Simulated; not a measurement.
A periodic structure is given below.

```
Ti Rh
1.0
     2.94762    0.00000    0.00000
     0.00000    2.94762    0.00000
     0.00000    0.00000    3.30472
Ti Rh
1 1
Direct
  0.50000 0.50000 0.50000
  0.00000 0.00000 0.00000
```

Q: Work out the structure from the coordinates.

A: The structure is one of TiRh. The atoms follow space group P4/mmm (No. 123); the Bravais lattice is primitive tetragonal. Counting shared atoms by their share gives 1 Ti, 1 Rh, or 2 atoms. The coordination shell of Ti holds eight Rh and four Ti (2.66 Å to Rh, 2.95 Å to Ti). The Rh atoms are each bonded to eight Ti and four Rh (2.66 Å to Ti, 2.95 Å to Rh). Not all metal-metal contacts are counted. The bonds build a three-dimensional framework.

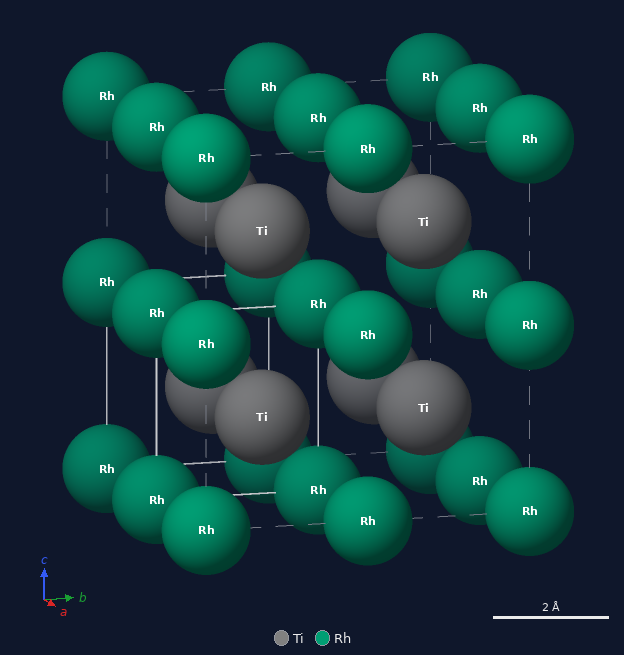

This spheres-only model is shown slightly off an axis. The structure is repeated 2×2×2 times; solid lines mark one conventional unit cell.

The initial geometry was a structure as deposited in the Crystallography Open Database. The cell was then strained or its atoms displaced on purpose. It was run through an electronic-structure code as a DFT input.

At this level of theory the cell isn't at rest (compressed, at 5 GPa), so its distances can differ from those at equilibrium, the more so the softer the solid.

The run behind this (2 atoms in its input) took 3.6 min of wall time on one thread (processor not recorded). The program was a development build.
